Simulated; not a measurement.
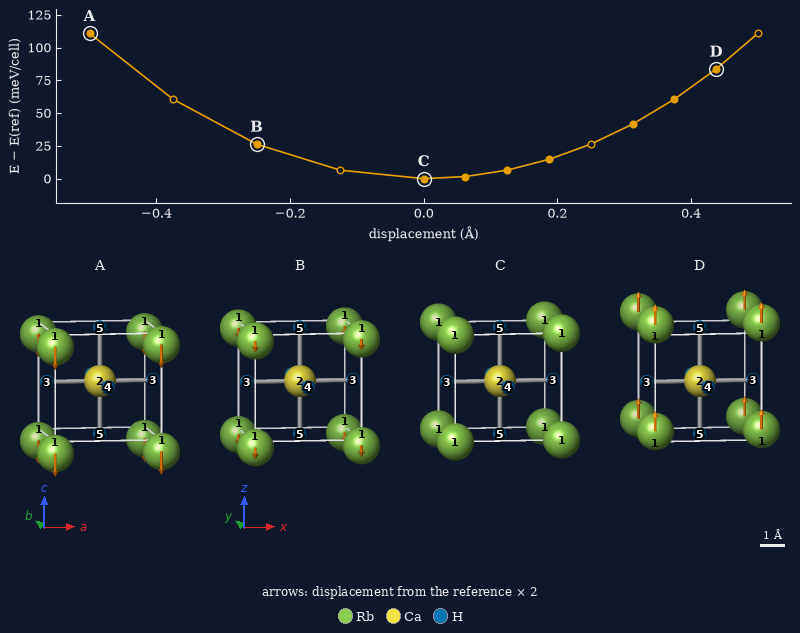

A crystal of RbCaH3 (Pm-3m): the whole Rb sublattice is shifted rigidly, along Cartesian [0 0 1], all else fixed. The lettered frames are marked on the plot. Hollow markers are points alike by symmetry, not computed again. Style: ball-and-stick. Shown: the cell of the calculation, along the b axis, with a slight tilt. Orange arrows: displacements from the reference.

These are results of DFT LDA, scalar-relativistic, plane waves, PAW, not measurements. Settings: plane-wave cutoff 420 eV; k-point mesh 6 × 6 × 6; occupations gaussian; smearing width 0.05 eV; no spin polarisation. Energies (free energies at the smearing named) are counted from the cell as listed in its source, which wasn't relaxed.

Q: What does the scan show?

A: The lowest computed point lies at the displacement 0.00 Å (0.0 meV/cell). A fit over the points gives a curvature at zero of about 0.83 eV/Å² per cell. The well is symmetric. The distortion takes the space group from Pm-3m to P4mm.

The computed points:

```csv
displacement (Å),E − E(ref) (meV/cell)
−0.5000,110.7
−0.3750,60.5
−0.2500,26.3
−0.1250,6.5
0.0000,0.0
0.0625,1.6
0.1250,6.5
0.1875,14.7
0.2500,26.3
0.3125,41.5
0.3750,60.5
0.4375,83.5
0.5000,110.7
```

Points that are alike by symmetry were computed once.

Timing: 9 of the runs behind this (LDA single point; inputs of 5 atoms) took 2.8 to 5.2 s of wall time each (median 5.1 s), on one thread of Arm Neoverse N1 (where recorded). Some hosts were shared, and the program was a development build.
